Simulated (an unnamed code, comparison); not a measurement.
System: PtTe₂ (trigonal 1T), space group P-3m1 (No. 164).

Method: density functional and related methods for the ideal system with static nuclei, beside a published experiment (unnamed code).

The measurement: single-crystal X-ray diffraction; small single crystal.

Settings: LDA: 420 eV, k mesh 12×12×8, own relaxed cell; PBE+D3(BJ): 420 eV, k mesh 12×12×8, own relaxed cell; PBE: 420 eV, k mesh 12×12×8, own relaxed cell; PBEsol: 420 eV, k mesh 12×12×8, own relaxed cell.

Predict the lattice constant c (P-3m1, standard setting, hexagonal axes) by several levels of theory beside the measured value. The cases: LDA; PBE+D3(BJ); PBE; PBEsol.

The measured value is 5.2235 Å. Nearest: PBEsol. From nearest to farthest: PBEsol 5.145 (−1.5 %); PBE+D3(BJ) 5.100 (−2.4 %); LDA 5.090 (−2.6 %); PBE 5.388 (+3.1 %) (values in Å). The measurement lies within the span of the levels: LDA falls short and PBE overshoots, the usual pattern of over- and underbinding.

```
    source  lattice constant (Å)
       LDA                 5.090
PBE+D3(BJ)                 5.100
       PBE                 5.388
    PBEsol                 5.145
  measured                 5.223
```

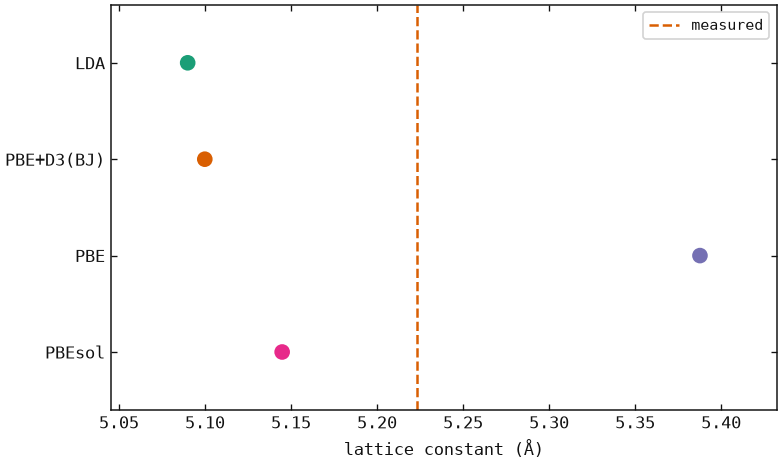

Caveats: about the measurement: measurement temperature not stated; about the measurement and the calculation: same quantity of the same phase and setting; measured at unstated temperature, computed for static nuclei; runs made as convergence tests (coarser mesh, lower cutoff, thinner slab) are left out here.

Notes kept with the whole set of runs made for this paper; some concern runs or levels that aren't shown here:
- The PBE+D3(BJ) cell is sensitive to the k mesh: c moves from 5.133 to 5.100 Å between the 6×6×4 mesh of the earlier, looser relaxation and the final 12×12×8 mesh; a still denser mesh was not tried.
- The PBEsol cell is sensitive to the k mesh: c moves from 5.177 to 5.145 Å between the 6×6×4 mesh of the earlier, looser relaxation and the final 12×12×8 mesh; a still denser mesh was not tried.
- Warning in the output of PBE+D3(BJ), cutoff lowered to 240 eV probe on 6×6×4, PBE+D3(BJ), cutoff lowered to 240 eV prerelax on 6×6×4, PBE+D3(BJ), cutoff lowered to 240 eV relax on 12×12×8, PBE+D3(BJ), cutoff lowered to 240 eV tightm on 12×12×8: Warning: basis.ecutwfc = 240 eV is below the records' recommended 420 eV, and the density's cutoff is lower with it unless basis.ecutrho_ratio is high enough to keep the records' density cutoff: compare with a run at a higher cutoff
- Cells, moduli and phonons were computed without spin-orbit coupling.
- The levels marked 'coarse k mesh' or 'cutoff lowered' are unconverged on purpose, to show what the saving costs.
- The runs used are flagged as follows: the cutoff lies below the one recommended for the datasets (PBE+D3(BJ), cutoff lowered to 240 eV probe on 6×6×4, PBE+D3(BJ), cutoff lowered to 240 eV prerelax on 6×6×4, PBE+D3(BJ), cutoff lowered to 240 eV relax on 12×12×8, PBE+D3(BJ), cutoff lowered to 240 eV tightm on 12×12×8).
- The levels differ in their occupations: smearing of 0.15 eV for PBE+D3(BJ), coarse k mesh, PBE+D3(BJ), cutoff lowered to 240 eV, PBE+D3(BJ), PBEsol; smearing of 0.1 eV for LDA, PBE.
- A check of the database entry that serves as start cell says: about 0.4 % short, ideal inner coordinate. It is no reference to that extent; relaxed levels don't depend on it.

Wall times with 3 atoms in the input, where recorded: PBEsol single point, 1.4 s; PBE+D3(BJ) single point (2 runs), 1.4 to 2.2 s each; PBE+D3(BJ) cell relaxation (7 runs), 13 s to 4.9 min each; PBEsol cell relaxation (3 runs), 8.2 to 36 s each; PBE cell relaxation, 83 s; LDA cell relaxation, 1.7 min. They ran on one thread of various Arm Neoverse and Intel Xeon processors. Launch command of the longest: `dft run input.yaml --threads 1 --pin off --max-ram 2560MiB --backend cpu --events-out ev --progress --plain --runs-dir out`. The times give a sense of scale, and aren't a controlled comparison. The hosts were shared, and the unnamed code was a development build.
